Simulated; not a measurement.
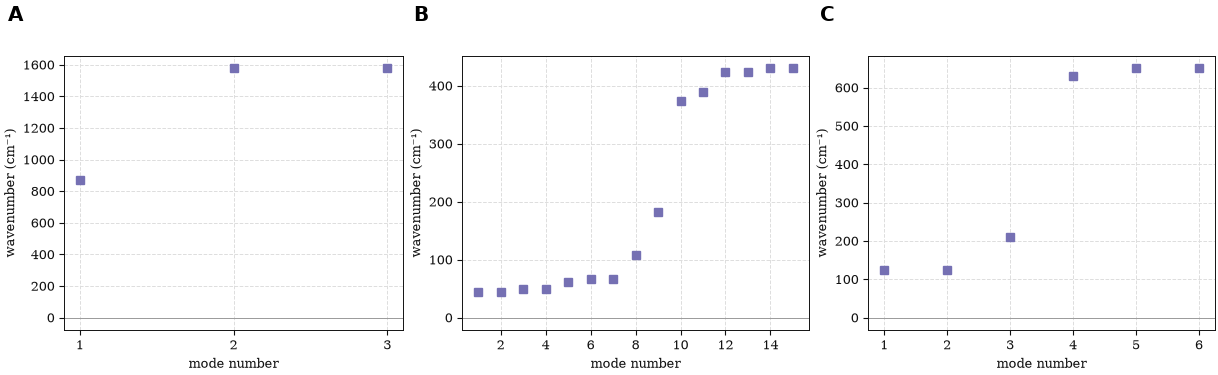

Each panel shows the zone-centre optical phonon frequencies (the three acoustic modes are left out) for one of these solids: C, R-3m (No. 166), 9.5 Å³/atom; Ga₂O, P-3m1 (No. 164), 15.0 Å³/atom; Ta₂C, P-3m1 (No. 164), 13.9 Å³/atom.

Computed with an electronic-structure code: harmonic phonon frequencies at the zone centre with atoms at rest in the given cell, without the long-range term of polar modes, the three translations left out, imaginary frequencies are negative; plane waves with PAW datasets, Γ-centred k mesh. Level: PBEsol, no spin polarisation.

**Which panel belongs to which solid?**

A is C (modes from 872.1 to 1577.6 cm⁻¹); B is Ga₂O (modes from 44.3 to 430.1 cm⁻¹); C is Ta₂C (modes from 125.1 to 650.4 cm⁻¹).

For C, limits of the calculation: a crossing between the sampled k points may be missed; response not fully shown to be converged on the k mesh.

For Ga₂O, limits of the calculation: metal sensitive to the k mesh; no spin polarisation, a magnetic state may lie lower.

For Ta₂C, limits of the calculation: metal sensitive to the k mesh.

Run times: 3 timed runs behind this (PBEsol phonon) took 5.8 to 15 min of wall time each, on 1 to 2 threads of various AMD EPYC, Arm Neoverse and Intel Xeon processors. The hosts were shared, and the program was a development build.
